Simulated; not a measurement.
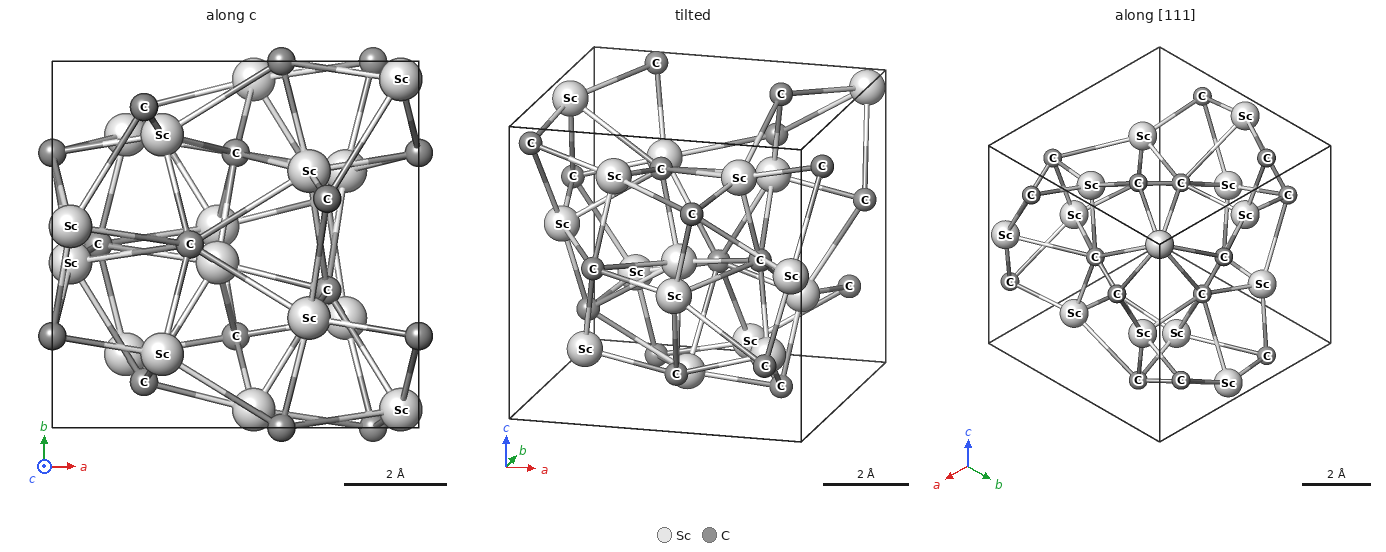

Crystal structure, ball-and-stick style, seen along the c axis, slightly off an axis and along [111]. The edges of the conventional unit cell are marked.

What structure is drawn here?

- The solid is Sc4C3.
- The structure has I-43d (No. 220) symmetry and a body-centred cubic lattice.
- Counting shared atoms by their share gives 16 Sc, 12 C, or 28 atoms.
- Sc is linked to six C at about 2.3 to 2.8 Å. Each C atom is coordinated by eight Sc at about 2.3 to 2.8 Å.
- The bonds build a three-dimensional framework.

The initial geometry was a structure listed in the Materials Project. Earlier steps of the study may have refined or changed the cell and positions. An electronic-structure calculation with the program was run on it.

Timing: the run behind this (14 atoms in its input) took 52 s on one thread of Arm Neoverse V2. The host was shared with other jobs. The program was a development build.
